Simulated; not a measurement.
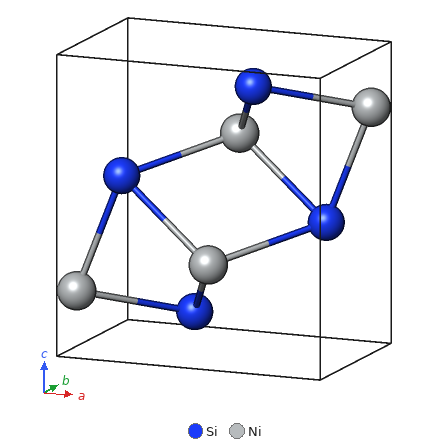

System: SiNi, space group Pnma (No. 62). The picture shows the conventional cell.

The given structure:
```
CELL_PARAMETERS angstrom
5.17310 0.00000 0.00000
0.00000 3.33810 0.00000
0.00000 0.00000 5.60490
ATOMIC_POSITIONS crystal
Si 0.32128 0.75000 0.08250
Si 0.17872 0.25000 0.58250
Si 0.82128 0.75000 0.41750
Si 0.67872 0.25000 0.91750
Ni 0.00779 0.25000 0.18752
Ni 0.49221 0.75000 0.68752
Ni 0.50779 0.25000 0.31248
Ni 0.99221 0.75000 0.81248
```

Computed with an electronic-structure code: volume and cell lengths of one structure relaxed by several density functionals; plane waves with PAW datasets, Γ-centred k mesh. All runs: no spin polarisation.

```
       setting     value
   occupations  Gaussian
smearing width    0.1 eV
```

The space group named is that of the starting cell.

What does the calculation give for the volume by functional? The cases: PBE; LDA; PBE+D3(BJ).

LDA gives 11.519 Å³/atom, PBE+D3(BJ) 11.804 Å³/atom and PBE 12.221 Å³/atom.

| functional | volume (Å³/atom) |
| --- | --- |
| PBE | 12.221 |
| LDA | 11.519 |
| PBE+D3(BJ) | 11.804 |

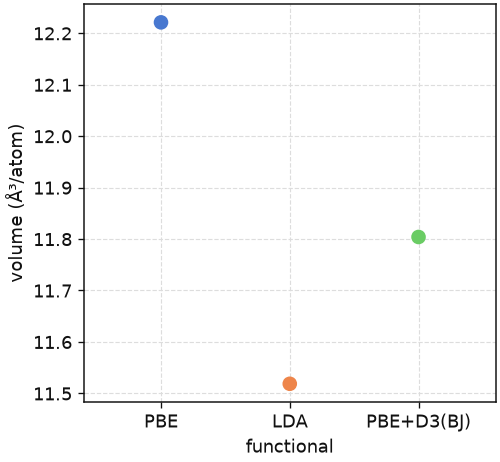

Limits of the calculation: no spin polarisation, a magnetic state may lie lower.

Wall times with 8 atoms in the input, where recorded: PBE cell relaxation, 2.1 min on 2 threads of Arm Neoverse V2; PBE+D3(BJ) cell relaxation, 3.2 min on 2 threads of Intel Xeon at 2.5 GHz (Skylake/Cascade Lake); LDA cell relaxation, 4.9 min on 2 threads of Intel Xeon at 2.5 GHz (Skylake/Cascade Lake). Each time covers all that its run computed. The hosts were shared, and the program was a development build.
